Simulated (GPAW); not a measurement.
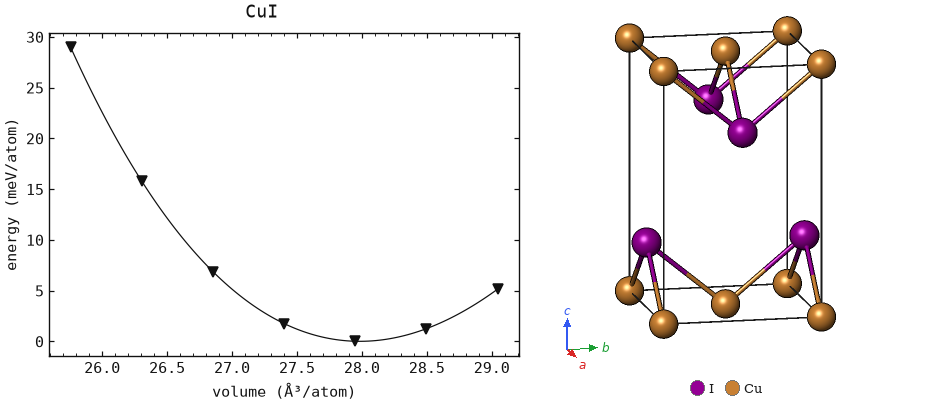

The figure shows the energy against volume for CuI, space group P4/nmm (No. 129). The conventional cell is drawn beside the plot.

The given structure:
```yaml
crystal:
  lattice:
    - [4.09020, 0.00000, 0.00000]
    - [0.00000, 4.09020, 0.00000]
    - [0.00000, 0.00000, 6.55146]
  atoms:
    - { symbol: I, position: [0.00000, 0.50000, 0.74303] }
    - { symbol: I, position: [0.50000, 0.00000, 0.25697] }
    - { symbol: Cu, position: [0.00000, 0.00000, 0.00000] }
    - { symbol: Cu, position: [0.50000, 0.50000, 0.00000] }
```

Method: PAW DFT in plane waves, on a grid or in atomic orbitals, no spin polarisation; energies at scaled volumes of the given cell, shape and fractions fixed, counted from the fit's minimum, third-order Birch-Murnaghan fit (GPAW 26.7.0). Level: r2SCAN.

k mesh 5×5×4; occupations Fermi–Dirac; smearing width 0.05 eV; potentials GPAW PAW data sets (gpaw data 1.2.1); wave cutoff 600 eV; program settings basis pw.

From this curve and the settings, what does the calculation give for the pressure at the same points?

The pressure falls from 4.45 GPa at volume 25.76 Å³/atom to −1.57 GPa at 29.05 Å³/atom, and changes sign near 27.94 Å³/atom.

| volume (Å³/atom) | pressure (GPa) |
| --- | --- |
| 25.76 | 4.45 |
| 26.30 | 3.13 |
| 26.85 | 1.95 |
| 27.40 | 0.91 |
| 27.95 | −0.02 |
| 28.50 | −0.84 |
| 29.05 | −1.57 |

Caveats: the atomic fractions, and in a volume scan the shape, are frozen while scaling, which makes layered, chain and framework solids too stiff.

Cost: the r2SCAN equation of state behind this (4 atoms in its input) needed 5.2 min of wall time on 4 MPI ranks of Arm Neoverse V2. The host was shared with other jobs, which can slow a run.
